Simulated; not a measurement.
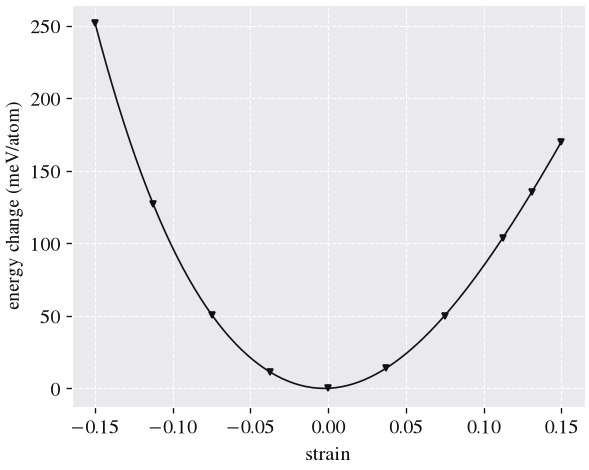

Plotted: energy change against strain for TiAl, space group P-6m2 (No. 187).

Starting cell:
```
CELL_PARAMETERS angstrom
2.86726 0.00000 0.00000
-1.43363 2.48312 0.00000
0.00000 0.00000 4.67808
ATOMIC_POSITIONS crystal
Ti 0.00000 0.00000 0.00000
Al 0.33333 0.66667 0.50000
```

How it was computed, with an electronic-structure code: homogeneous strain of a crystal along one Voigt pattern with engineering shear, fractional coordinates fixed, by plane-wave density functional theory with PAW datasets, free energies less that of the undisturbed cell, pressure positive in compression; scalar-relativistic. Level: r2SCAN, no spin polarisation.

wave cutoff 500 eV; k mesh 18×18×10; occupations Gaussian; smearing width 0.15 eV; k shift (0, 0, 0) (mesh steps); start as given; strain pattern (0, 1, 0, 0, 0, 0) (xx yy zz yz xz xy with engineering shear).

From this curve and the settings, what does the calculation give for the tensile stress summed over the strain pattern and pressure at the same points?

The tensile stress summed over the strain pattern rises from −39.3 GPa at strain −0.1500 to 18.1 GPa at 0.1500, and changes sign near −0.003. The pressure falls from 22.3 GPa at strain −0.1500 to −11.6 GPa at 0.1500, and changes sign near −0.010.

| strain | tensile stress summed over the strain pattern (GPa) | pressure (GPa) |
| --- | --- | --- |
| −0.1500 | −39.3 | 22.3 |
| −0.1125 | −25.3 | 14.5 |
| −0.0750 | −14.2 | 8.2 |
| −0.0375 | −6.4 | 3.2 |
| 0.0000 | 0.5 | −1.1 |
| 0.0375 | 6.6 | −4.6 |
| 0.0750 | 11.8 | −7.6 |
| 0.1125 | 15.6 | −9.8 |
| 0.1312 | 17.0 | −10.8 |
| 0.1500 | 18.1 | −11.6 |

Keep in mind: reference crystal is not relaxed.

Run times: 10 of the runs behind this (r2SCAN single point; inputs of 2 atoms) needed 16 to 41 s of wall time each (median 20 s), on one thread of Intel Xeon 6975P-C (Granite Rapids) or Intel Xeon at 2.5 GHz (Skylake/Cascade Lake). Launch command: `dft run input.yaml --threads 1 --pin off --max-ram 2560MiB --backend cpu --events-out ev --progress --plain --runs-dir out`. The hosts were shared, so the times are rough. The program was a development build.
